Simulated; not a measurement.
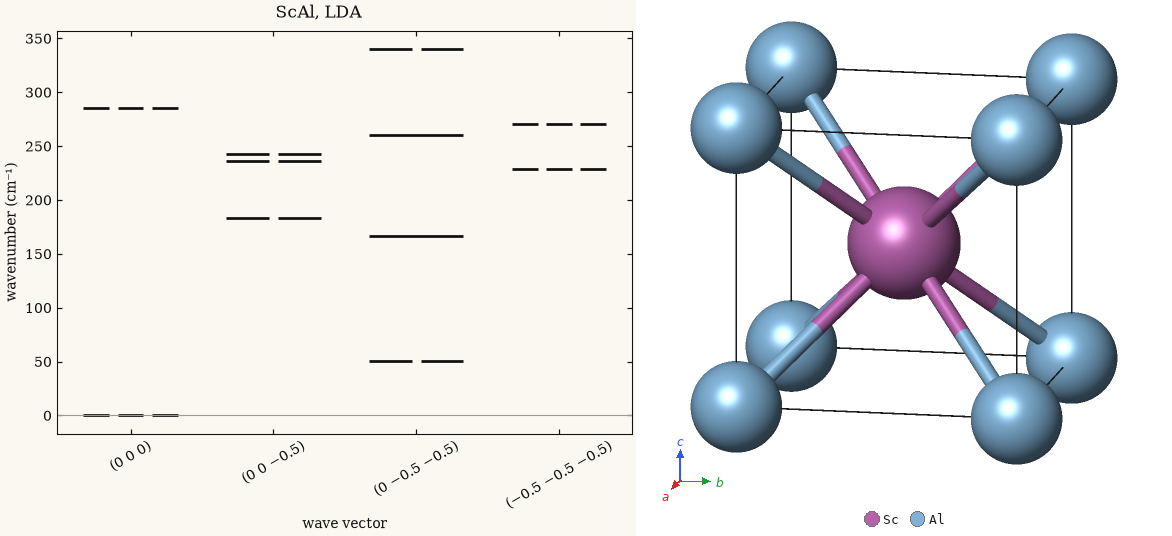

The picture above shows the phonon frequencies at several wave vectors (in fractions of the reciprocal vectors of the given cell) for ScAl, space group Pm-3m (No. 221). Imaginary frequencies are drawn as negative. The cell is drawn beside the plot.

Starting cell:
```xyz
2
Lattice="3.3323 0.0000 0.0000 0.0000 3.3323 0.0000 0.0000 0.0000 3.3323" Properties=species:S:1:pos:R:3 pbc="T T T"
Sc    1.6662    1.6662    1.6662
Al    0.0000    0.0000    0.0000
```

Calculation: harmonic phonon frequencies at the irreducible points of a q mesh with atoms at rest in the given cell, q in fractions of the reciprocal cell vectors, no long-range term at q = 0, imaginary frequencies are negative, the first points where there are many; plane waves with PAW datasets. Level: LDA, no spin polarisation.

| setting | value |
| --- | --- |
| wave cutoff | 420 eV |
| k mesh | 12×12×12 |
| occupations | Fermi–Dirac |
| smearing width | 0.15 eV |
| volume relative to the relaxed cell | 1.02 |
| phonon method | linear response |
| q mesh | 2×2×2 |

> Is the structure dynamically stable by these modes?

No frequency is imaginary, so the structure is stable to these displacements at the wave vectors computed.

> Where does the highest mode lie?

The highest mode among the wave vectors computed lies at 340.2 cm⁻¹, at (0 −0.5 −0.5).

Note: metal sensitive to the k mesh.

The computed values:

```tsv
at	frequency (cm⁻¹)
(0 0 0)	0.0
(0 0 0)	0.0
(0 0 0)	0.0
(0 0 0)	285.7
(0 0 0)	285.7
(0 0 0)	285.7
(0 0 -0.5)	183.7
(0 0 -0.5)	183.7
(0 0 -0.5)	236.5
(0 0 -0.5)	237.7
(0 0 -0.5)	243.1
(0 0 -0.5)	243.1
(0 -0.5 -0.5)	50.3
(0 -0.5 -0.5)	50.3
(0 -0.5 -0.5)	166.8
(0 -0.5 -0.5)	260.3
(0 -0.5 -0.5)	340.2
(0 -0.5 -0.5)	340.2
(-0.5 -0.5 -0.5)	229.0
(-0.5 -0.5 -0.5)	229.0
(-0.5 -0.5 -0.5)	229.0
(-0.5 -0.5 -0.5)	270.9
(-0.5 -0.5 -0.5)	270.9
(-0.5 -0.5 -0.5)	270.9
```

The LDA phonon run behind this took 61 s (wall time) on 2 threads of virtual AMD Turin (Zen 5), with a peak memory of 0.71 GiB. Launch command: `dft run input.yaml --threads 2 --pin off --max-ram 6144MiB --backend cpu --events-out ev --progress --plain --runs-dir out`. The host was shared with other jobs. The program was a development build.
